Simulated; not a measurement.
## Run report: Ga$_{15}$IrO$_{24}$ (charge +1), geometry relaxation (part 1 of 3)

System: Ga$_{15}$IrO$_{24}$ (defect cell, 40 atoms in the cell, total charge +1).
Method: DFT PBE, scalar-relativistic, plane waves, PAW, spin-polarised.

The structure derives from an entry of the Crystallography Open Database. Figures and captions count atoms from 1; the log counts them from 0 in places.

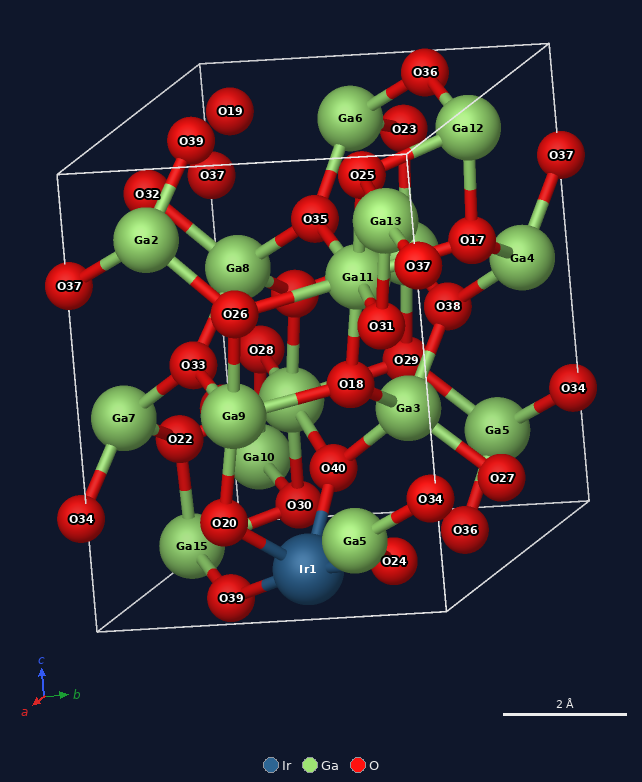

Fig. 1: The structure as given in the input (ball-and-stick view of the cell of the calculation, seen slightly off an axis; atoms are numbered from 1 in the order of the input).

## The input
```yaml
crystal:
  lattice:
    - [4.824707655, -1.5417565249, 5.7191861549]
    - [6.2274305649, 4.6252695746, 0.0114918237]
    - [-1.4027229099, 6.1670260995, 5.7076943312]
  atoms:
    - { symbol: Ir, position: [0.7695882695, 0.5176445005, 0.0581643998], spin: 3.0 }
    - { symbol: Ga, position: [0.965002451, 0.222011393, 0.8383618088] }
    - { symbol: Ga, position: [0.4712007029, 0.7130136323, 0.3294566986] }
    - { symbol: Ga, position: [0.212601381, 0.9623359063, 0.5850396102] }
    - { symbol: Ga, position: [0.0243837442, 0.767197003, 0.1713228871] }
    - { symbol: Ga, position: [0.2745308812, 0.5339690223, 0.9232361799] }
    - { symbol: Ga, position: [0.7868907182, 0.0371243297, 0.4139653974] }
    - { symbol: Ga, position: [0.5350375688, 0.2899936101, 0.6708366868] }
    - { symbol: Ga, position: [0.9077362227, 0.4023669436, 0.4318987865] }
    - { symbol: Ga, position: [0.160257612, 0.1410643284, 0.1738615342] }
    - { symbol: Ga, position: [0.6394770139, 0.6751964127, 0.6590328494] }
    - { symbol: Ga, position: [0.389052026, 0.9173551605, 0.91373823] }
    - { symbol: Ga, position: [0.8397523897, 0.8542948827, 0.8219425859] }
    - { symbol: Ga, position: [0.0966411492, 0.583998089, 0.5846079035] }
    - { symbol: Ga, position: [0.584071019, 0.1116515255, 0.0824254389] }
    - { symbol: Ga, position: [0.3522854405, 0.3303279719, 0.3362400389] }
    - { symbol: O, position: [0.4242147303, 0.9158050074, 0.6763433511] }
    - { symbol: O, position: [0.6814050517, 0.6452314371, 0.4357755789] }
    - { symbol: O, position: [0.182862358, 0.1533405041, 0.9336056959] }
    - { symbol: O, position: [0.9451540862, 0.3654269598, 0.2098047617] }
    - { symbol: O, position: [0.3291786403, 0.3567158847, 0.5614144908] }
    - { symbol: O, position: [0.5742507204, 0.0985575961, 0.3143523648] }
    - { symbol: O, position: [0.0424358688, 0.5826775114, 0.8427597141] }
    - { symbol: O, position: [0.8157421568, 0.7826272483, 0.0753360366] }
    - { symbol: O, position: [0.6381563994, 0.7108510578, 0.8795865988] }
    - { symbol: O, position: [0.9139107828, 0.4332390672, 0.6542501466] }
    - { symbol: O, position: [0.4121948445, 0.935196653, 0.1533806146] }
    - { symbol: O, position: [0.169107885, 0.1754275367, 0.4086784339] }
    - { symbol: O, position: [0.0951918755, 0.5561980705, 0.350738085] }
    - { symbol: O, position: [0.3338952948, 0.3184697954, 0.1029115277] }
    - { symbol: O, position: [0.8433994855, 0.817772855, 0.5952086661] }
    - { symbol: O, position: [0.5957604628, 0.077140978, 0.8569654806] }
    - { symbol: O, position: [0.7532798482, 0.2335738367, 0.5129559226] }
    - { symbol: O, position: [-0.0060578125, 0.9799318968, 0.2465926325] }
    - { symbol: O, position: [0.4860236953, 0.5003634352, 0.7565481036] }
    - { symbol: O, position: [0.2386569315, 0.7426048994, 0.0058158759] }
    - { symbol: O, position: [1.0022068871, 0.0069058088, 0.7566554971] }
    - { symbol: O, position: [0.2504959936, 0.7548100114, 0.4968270027] }
    - { symbol: O, position: [0.751926712, 0.2824254982, 1.0015176653] }
    - { symbol: O, position: [0.5342892501, 0.5119604558, 0.2229661769] }
  host:
    lattice:
      - [6.2274305649, -1.5417565249, 0.0114918237]
      - [6.2274305649, 1.5417565249, 0.0114918237]
      - [-1.4027229099, 0.0, 5.7076943312]
    atoms:
      - { symbol: Ga, position: [0.0899134337, 0.0899134337, 0.7947233182] }
      - { symbol: Ga, position: [0.9100865663, 0.9100865663, 0.2052766818] }
      - { symbol: Ga, position: [0.6585007298, 0.6585007298, 0.3141978914] }
      - { symbol: Ga, position: [0.3414992702, 0.3414992702, 0.6858021086] }
      - { symbol: O, position: [0.1634883772, 0.1634883772, 0.1092060601] }
      - { symbol: O, position: [0.8365116228, 0.8365116228, 0.8907939399] }
      - { symbol: O, position: [0.1737013131, 0.1737013131, 0.5643594336] }
      - { symbol: O, position: [0.8262986869, 0.8262986869, 0.4356405664] }
      - { symbol: O, position: [0.4960195698, 0.4960195698, 0.256681363] }
      - { symbol: O, position: [0.5039804302, 0.5039804302, 0.743318637] }
total_charge: 1
basis:
  ecutwfc: 420
  xc_grid: 2
kpoints:
  mp_grid: { grid: [2, 2, 2], shift: [0.5, 0.5, 0.5] }
hamiltonian:
  xc: pbe
scf:
  occupations: { method: gaussian, width: 0.01 }
output:
  forces: true
  stress: false
  eigenvalues: true
  populations: true
  charged_corrections:
    defect_position: [0.71479673, 0.46503013, 0.07992658]
    epsilon:
      - [11.4997, 0.0, -0.5629]
      - [0.0, 11.6472, 0.0]
      - [-0.5629, 0.0, 13.7962]
  write_density: true
  write_potential: true
  elf: true
  volumetric_format: npy
magnetization:
  spin_polarized: true
relax:
  adjacent_minimum: "off"
  f_tol: 0.025
  max_steps: 60
```

Run on 8 threads of Arm Neoverse V1, 24 GiB of memory available, shared host.

Run as:
```bash
dft run input.yaml --threads 8 --pin off --max-ram 22528MiB --backend cpu --events-out ev --progress --plain --runs-dir out
```

## Log
```
Engine: dft, aarch64-unknown-linux-gnu
Pseudopotentials: kind: paw
Pseudopotential: Ir, paw, valence charge 17, recommended cutoff 420 eV (normal), Ir.paw
Pseudopotential: Ga, paw, valence charge 13, recommended cutoff 420 eV (normal), Ga.paw
Pseudopotential: O, paw, valence charge 6, recommended cutoff 420 eV (normal), O.paw
Functional definition: PBE
  parameter kappa = 0.804
  parameter beta = 0.06672455060314922
  exchange = pbe_x(kappa = kappa, mu = beta*pi^2/3)
  correlation = pbe_c(beta = beta)
Crystal: 40 atoms, lattice volume = 438.604 Å³
Basis set: ecut = 420 eV, 8575 PW (Γ), exchange–correlation on 108×108×120 points (8 copies of the dense FFT grid, shifted against one another)
Bands: 219, of which v1, the nominal top of the filled ones, is band 178 counted from 1 (177 counted from 0)
Symmetry: 1 space group operations
Space group: P1 (ITA 1), of the structure as read, at distance tolerance 7.6e-5 Å
Magnetic group: BNS 1.1 (UNI 1), of the structure as read, at distance tolerance 7.6e-5 Å
k-points: 4 of 8 (time reversal used)
Non-local potential: Ir, projectors of the file, l = 0: 3, l = 1: 2, l = 2: 2, l = 3: 1
Non-local potential: Ga, projectors of the file, l = 0: 2, l = 1: 2, l = 2: 3, l = 3: 1
Non-local potential: O, projectors of the file, l = 0: 2, l = 1: 2, l = 2: 1
PAW form: soft (Blöchl's): semilocal exchange-correlation on the pseudo side does not see the compensation charge
PAW one-centre angular grid: Ir, 590 points (default); XC on 64 Gauss nodes
PAW one-centre angular grid: Ga, 590 points (default); XC on 64 Gauss nodes
PAW one-centre angular grid: O, 110 points (default); XC on 64 Gauss nodes
Initial density: superposition of atomic densities (chi_scale 0.1, normalization cell, long waves kept (reshape's long-wave potential 0.14 eV rms))
Starting moments: Σ|m| = 3 μB on 1 of 40 sites
Initial wavefunctions: pseudopotential atomic-orbital guess
Functional: x = pbe(κ = 0.804, μ = 0.2195149727645171), c = pbe(β = 0.06672455060314922)
SCF iter   1: F=—  HF=-82325.703564 eV  |F-HF|=—  |Δ(HF+E_count)|=         —  Δρ=5.86e-2 (↑5.86e-2 ↓5.81e-2)  dr2=3.06e1  dr2_m=4.17e-1  M=2.221 μB ∫|m|=2.379 μB  β_m=0.30  ethr=3.10e-3  ⟨swp⟩=6.0  Hψ=5693  notcnv=0  defer=79
Mixer restart at iter 1: flushing history
preconditioner: auto → Kerker (q_TF=auto, 2.634 Å⁻¹)  [metal: Δε(μ)=0.001 eV  Ē_g=18.176 eV  σ=0.010 eV  W_gap=0.08  n_scr=132 (ndim 8)  ℏωp=33.0 eV  f_vac=0.000  D(μ)=59.56/eV (n_scr^D=890)]
spin=Collinear: Kerker preconditioning applied to the charge; magnetization (m = ρ↑ − ρ↓) channel mixes plain (no charge-response kernel on spin).
SCF iter   2: F=—  HF=-82320.152971 eV  |F-HF|=—  |Δ(HF+E_count)|=    5.55e0  Δρ=3.99e-2 (↑3.99e-2 ↓3.96e-2)  dr2=1.45e1  dr2_m=3.13e-1  M=1.943 μB ∫|m|=2.135 μB  β_m=0.58  ethr=3.10e-3  ⟨swp⟩=3.0  Hψ=3387  notcnv=0  defer=288
SCF iter   3: F=—  HF=-82315.989284 eV  |F-HF|=—  |Δ(HF+E_count)|=    4.16e0  Δρ=1.32e-2 (↑1.25e-2 ↓1.32e-2)  dr2=1.73e0  dr2_m=2.13e-1  M=1.000 μB ∫|m|=1.411 μB  β_m=0.64  ethr=3.10e-3  ⟨swp⟩=3.0  Hψ=3191  notcnv=0  defer=288
SCF iter   4: F=—  HF=-82316.220750 eV  |F-HF|=—  |Δ(HF+E_count)|=   2.31e-1  Δρ=4.82e-3 (↑4.57e-3 ↓4.82e-3)  dr2=3.44e-1  dr2_m=2.80e-2  M=1.000 μB ∫|m|=1.209 μB  β_m=0.76  ethr=4.88e-4  ⟨swp⟩=2.0  Hψ=3199  notcnv=0  defer=299
SCF iter   5: F=—  HF=-82316.340295 eV  |F-HF|=—  |Δ(HF+E_count)|=   1.20e-1  Δρ=2.72e-3 (↑2.14e-3 ↓2.72e-3)  dr2=1.34e-1  dr2_m=4.39e-3  M=1.000 μB ∫|m|=1.126 μB  β_m=0.80  ethr=9.70e-5  ⟨swp⟩=2.0  Hψ=3097  notcnv=0  defer=299
preconditioner: auto → Resta (q_TF=auto, 2.634 Å⁻¹)  ε∞=4.8  [insulator: Δε(μ)=0.591 eV  Ē_g=16.953 eV  σ=0.010 eV  W_gap=1.00  n_scr=132 (ndim 8)  ℏωp=33.0 eV  f_vac=0.008  D(μ)=0.00/eV (n_scr^D=0)  ε∞_Penn≈4.8]
spin=Collinear: Resta preconditioning applied to the charge; magnetization (m = ρ↑ − ρ↓) channel mixes plain (no charge-response kernel on spin).
SCF iter   6: F=—  HF=-82316.339580 eV  |F-HF|=—  |Δ(HF+E_count)|=         —  Δρ=1.00e-3 (↑9.45e-4 ↓1.00e-3)  dr2=1.85e-2  dr2_m=5.74e-4  M=1.000 μB ∫|m|=1.090 μB  β_m=0.80  ethr=3.78e-5  ⟨swp⟩=2.0  Hψ=2796  notcnv=0  defer=299
Mixer restart at iter 6: flushing history
SCF iter   7: F=—  HF=-82316.342840 eV  |F-HF|=—  |Δ(HF+E_count)|=   3.26e-3  Δρ=6.06e-4 (↑6.06e-4 ↓5.97e-4)  dr2=6.35e-3  dr2_m=8.03e-5  M=1.000 μB ∫|m|=1.088 μB  β_m=0.80  ethr=5.20e-6  ⟨swp⟩=2.0  Hψ=3055  notcnv=0  defer=299
SCF iter   8: F=—  HF=-82316.343472 eV  |F-HF|=—  |Δ(HF+E_count)|=   6.32e-4  Δρ=4.23e-4 (↑4.21e-4 ↓4.23e-4)  dr2=3.09e-3  dr2_m=2.20e-5  M=1.000 μB ∫|m|=1.087 μB  β_m=0.74  ethr=1.79e-6  ⟨swp⟩=2.0  Hψ=3054  notcnv=0  defer=299
SCF iter   9: F=—  HF=-82316.343464 eV  |F-HF|=—  |Δ(HF+E_count)|=   8.18e-6  Δρ=1.43e-4 (↑1.42e-4 ↓1.43e-4)  dr2=3.36e-4  dr2_m=1.34e-6  M=1.000 μB ∫|m|=1.087 μB  β_m=0.68  ethr=8.71e-7  ⟨swp⟩=2.0  Hψ=3043  notcnv=0  defer=299
SCF iter  10: F=—  HF=-82316.343486 eV  |F-HF|=—  |Δ(HF+E_count)|=   2.14e-5  Δρ=4.64e-5 (↑4.64e-5 ↓4.54e-5)  dr2=3.10e-5  dr2_m=1.02e-6  M=1.000 μB ∫|m|=1.087 μB  β_m=0.69  ethr=9.45e-8  ⟨swp⟩=2.0  Hψ=3124  notcnv=0  defer=299
SCF iter  11: F=—  HF=-82316.343501 eV  |F-HF|=—  |Δ(HF+E_count)|=   1.59e-5  Δρ=3.30e-5 (↑2.28e-5 ↓3.30e-5)  dr2=1.03e-5  dr2_m=5.46e-7  M=1.000 μB ∫|m|=1.087 μB  β_m=0.70  ethr=4.40e-9  ⟨swp⟩=13.4  Hψ=15216  notcnv=0
SCF iter  12: F=-82316.343504 eV  HF=-82316.343504 eV  |F-HF|=2.99e-8  |Δ(HF+E_count)|=   2.24e-6  Δρ=7.80e-6 (↑7.27e-6 ↓7.80e-6)  dr2=7.64e-7  dr2_m=3.52e-8  M=1.000 μB ∫|m|=1.087 μB  ethr=2.89e-9  ⟨swp⟩=9.0  Hψ=14200  notcnv=0
SCF 1 converged in 12 iterations: F = -82316.343504 eV  dr2 = 7.64e-7
  greatest PAW one-centre occupation: 1.000 electrons in one spin orbital (limit 2), on the Ir atom at site 0 (counted from 0), in its partial waves of l = 0
relax step   1: F+E_penalty+E_count = -82316.34350362 eV  Δ(F+E_penalty+E_count) = +0.000e0 eV  max|allowed force component| = 7.839e-3 eV/Å  Δτ_max = 0.0000 Å  (12 SCF iters, dr2 threshold 1.56e-5 eV, accepted)
Initial density: handed on by an earlier stage of this run
Starting moments: Σ|m| = 3 μB on 1 of 40 sites; this step starts from the density that it was given
Initial wavefunctions: those handed on with the density
iter 1 solved again at ethr=1.94e-10 eV; its pass at ethr=3.10e-3 eV (dr2=6.88e-7 eV) is discarded
SCF iter   1: F=—  HF=-82316.343504 eV  |F-HF|=—  |Δ(HF+E_count)|=         —  Δρ=7.23e-6 (↑7.02e-6 ↓7.23e-6)  dr2=6.88e-7  dr2_m=3.04e-8  M=1.000 μB ∫|m|=1.087 μB  β_m=0.65  ethr=1.94e-10  ⟨swp⟩=1.0  Hψ=4096  notcnv=0
preconditioner: auto → Resta (q_TF=auto, 2.634 Å⁻¹)  ε∞=4.8  [insulator: Δε(μ)=0.573 eV  Ē_g=16.915 eV  σ=0.010 eV  W_gap=1.00  n_scr=132 (ndim 8)  ℏωp=33.0 eV  f_vac=0.023  D(μ)=0.00/eV (n_scr^D=0)  ε∞_Penn≈4.8]
spin=Collinear: Resta preconditioning applied to the charge; magnetization (m = ρ↑ − ρ↓) channel mixes plain (no charge-response kernel on spin).
SCF iter   2: F=—  HF=-82316.343504 eV  |F-HF|=—  |Δ(HF+E_count)|=   2.23e-7  Δρ=4.47e-6 (↑3.72e-6 ↓4.47e-6)  dr2=2.54e-7  dr2_m=7.04e-9  M=1.000 μB ∫|m|=1.087 μB  β_m=0.51  ethr=1.94e-10  ⟨swp⟩=2.0  Hψ=2980  notcnv=0
iter 3 did not close the SCF: its close was put off for a magnetic moment that had not settled (scf_convergence_deferred on its scf_iter line)
SCF iter   3: F=-82316.343504 eV  HF=-82316.343504 eV  |F-HF|=6.23e-8  |Δ(HF+E_count)|=   6.19e-8  Δρ=2.33e-6 (↑2.14e-6 ↓2.33e-6)  dr2=8.98e-8  dr2_m=3.06e-9  M=1.000 μB ∫|m|=1.087 μB  β_m=0.64  ethr=2.82e-11  ⟨swp⟩=5.4  Hψ=10074  notcnv=0
SCF iter   4: F=-82316.343504 eV  HF=-82316.343504 eV  |F-HF|=8.88e-10  |Δ(HF+E_count)|=   8.53e-8  Δρ=8.09e-7 (↑7.34e-7 ↓8.09e-7)  dr2=9.46e-9  dr2_m=1.73e-10  M=1.000 μB ∫|m|=1.087 μB  ethr=2.53e-11  ⟨swp⟩=6.0  Hψ=10985  notcnv=0
SCF 2 converged in 4 iterations: F = -82316.343504 eV  dr2 = 9.46e-9
relax step   2: F+E_penalty+E_count = -82316.34350397 eV  Δ(F+E_penalty+E_count) = -3.492e-7 eV  max|allowed force component| = 7.884e-3 eV/Å  Δτ_max = 0.0000 Å  (4 SCF iters, accepted)
```

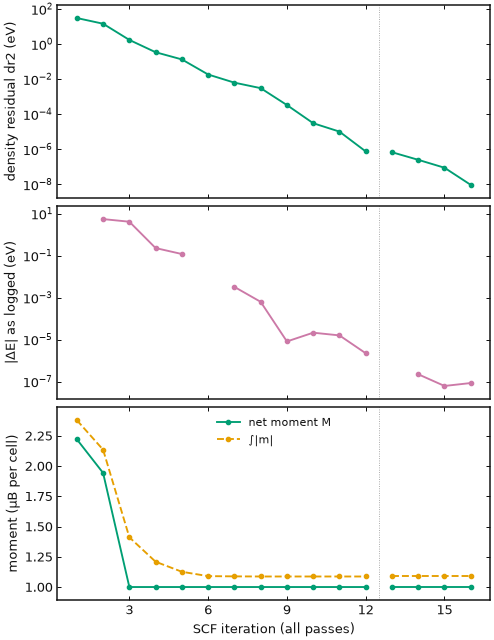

Fig. 2: Convergence of the self-consistent field: density residual dr2, size of the energy change and magnetic moment against the SCF iteration. The dotted lines part the SCF passes of the relaxation: geometry steps, rejected trials and re-solves on a re-selected basis. The passes take 12 and 4 iterations. The net moment goes from 2.2 to 1.0 μB per cell.

```
SCF converged after 4 iterations
Magnetization: 1.0000 μB (178.0000 up, 177.0000 down)
Absolute magnetization: 1.0882 μB (∫|ρ↑−ρ↓|, with the PAW one-centre terms)
Spin contamination: 0.0020 ħ² per cell (⟨S²⟩ above its minimum at these occupations)
Per-site moments (μB) at R_I (Å): [(0.39003510293244686, 0.7814455555738639), (7.356250923732331e-5, 0.7655407657813544), (9.900261384614171e-5, 0.7679923531290986), (0.00019986042125035884, 0.7561354669523299), (0.0002508253939403751, 0.7663752938196509), (4.5118622128363485e-5, 0.7642432130059428), (-2.582219384069558e-5, 0.7643501032426323), (0.00028491325196414944, 0.763559448613643), (0.0004537984586792986, 0.7970950980539153), (-3.0135679602472332e-5, 0.7904884696689745), (0.00018532478472368109, 0.7908449676684065), (0.001196895358989528, 0.7909601748232772), (0.0013100121485319666, 0.7878379923456914), (5.6350242665383165e-6, 0.8111507322590533), (-0.0001896404269962724, 0.7967409633992327), (-0.00019948964927606386, 0.8031155801238233), (0.009472126357791238, 0.7561354669523299), (0.0015343005072353006, 0.7679923531290986), (0.0002230014058726844, 0.7655407657813544), (0.14116731435727464, 0.7814455555738639), (0.0012666203789657552, 0.763559448613643), (0.0006279320472384828, 0.7646549619851549), (-0.0039709082979278165, 0.7927043675866318), (-0.0036834925363351937, 0.7905034453498887), (0.0617756188878652, 0.8041215127864042), (0.0005030184222794086, 0.7788484458079835), (0.0013931630643296176, 0.7835255719334842), (0.004352742163015005, 0.7642979381787088), (0.0012803186094168877, 0.7754383966159066), (0.0014865147955369937, 0.7790548292588116), (0.0024140987970074457, 0.7883692316548282), (0.0020786811185026137, 0.7890081342502828), (0.008540473107615056, 0.76511289298301), (0.004219991962789915, 0.7643501032426323), (0.0015736361524397683, 0.7647226762607106), (0.004697080276572833, 0.7642432130059428), (0.0002531749867198768, 0.7751702043388335), (8.669528879948992e-5, 0.771292343364598), (0.02048027398819238, 0.76764587106055), (0.07600465891388712, 0.775566619886783)]
Free energy (F): -82316.343504 eV
Harris-Foulkes:  -82316.343504 eV  (|F-HF|=8.88e-10)
Internal energy: -82316.343504 eV  (E = F + TS)
E sigma→0 (E₀):  -82316.343504 eV
Fermi energy:    9.576954 eV
--- Per-component energies (eV) ---
  E_band       = -777.597635
  E_kinetic    = 6542.522707
  E_local      = -36766.325729  (includes V_loc(G=0)·N_el)
  E_nonlocal   = 7717.916290
  E_hartree    = 16299.888253
  E_xc         = -3029.562148
  E_vxc        = -3376.867570  (∫ρ·V_xc dr)
  E_paw        = -42990.050163  (= ΣΔE_a)
  E_vpaw       = -7494.668599  (= ΣTr[D̂ρ^β])
  E_aug_tail   = 0.057452  (compensation charges beyond the density's cutoff)
  E_ewald      = -30090.790166
  E_smearing   = -0.000000  (= −TS)
  E_closure    = -0.000000  (closes the sum)
  E_deformation_potential = 16.789218  (in the stress; not in F)
  Σ components = -82316.343504   (vs F -82316.343504, Δ=0.00e0)
```

The PBE relaxation behind this (40 atoms in its input) needed 82 s on 8 threads of Arm Neoverse V1. The machine was shared, and the program was a development build.
